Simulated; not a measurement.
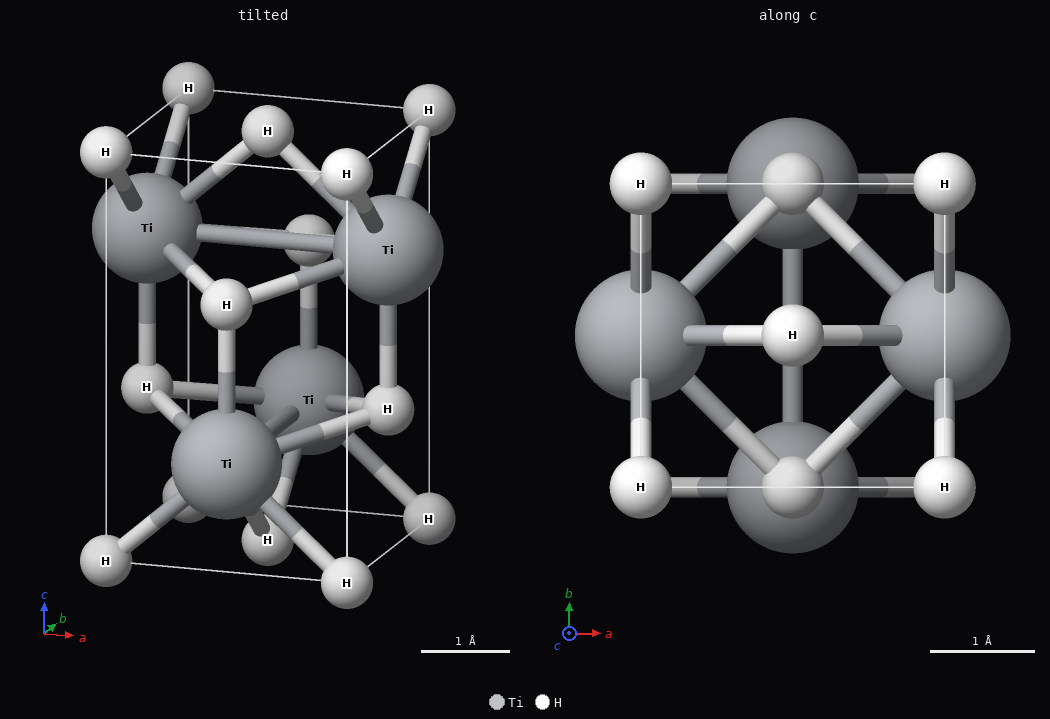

Structure drawing (ball-and-stick), viewed slightly off an axis and along the c axis. The outline marks the conventional unit cell. Cell: a = 2.92 Å, b = 2.92 Å, c = 4.87 Å, α = 90.00°, β = 90.00°, γ = 90.00°.

The model was built from a structure listed in the Materials Project. Earlier steps of the study may have refined or changed the cell and positions. A calculation with the program used it as input.

Q: Give a description of the structure.

A: The stoichiometry is TiH2. Space group: P4/nmm (No. 129). Lattice: primitive tetragonal. It has 6 atoms to the cell (2 Ti, 4 H). With all contacts inside bonding distance counted, the coordination numbers are Ti 13 and H 4 to 5 (mean 4.5). Some metal-metal contacts may not be counted.

Run with an electronic-structure code, DFT LDA, scalar-relativistic, plane waves, PAW and these settings: a plane-wave cutoff of 420 eV, 12×12×8 k-mesh, Gaussian smearing of 0.1 eV, no spin polarisation.

Q: Metal or not?

A: No gap: in this calculation bands cross the Fermi level.

Q: State the Bader charges by element.

A: Ti +1.18 e; H -0.63 to -0.55 e.

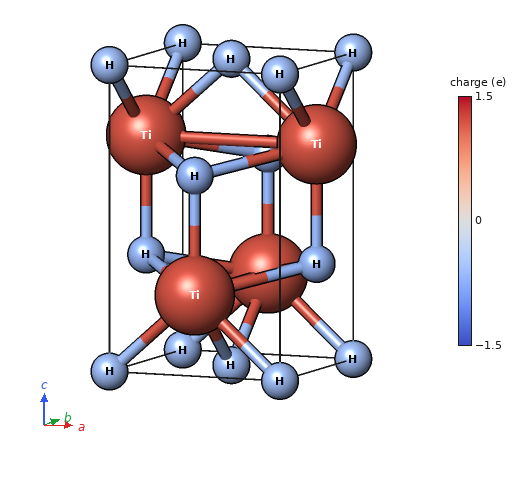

The atoms coloured by those charges. The run's cell of 6 atoms is drawn.

Q: Is this the optimised geometry for these settings?

A: No. The largest force is 0.05 eV/Å, on Ti. The pressure is -8.5 GPa, so the cell would contract.

The LDA single point behind this (6 atoms in its input) needed 46 s on one thread of Arm Neoverse V2, with a peak memory of 0.41 GiB. Command: `dft run input.yaml --threads 1 --pin off --max-ram 2560MiB --backend cpu --events-out ev --progress --plain --runs-dir out`. The host was shared, so the time is rough. The program was a development build.
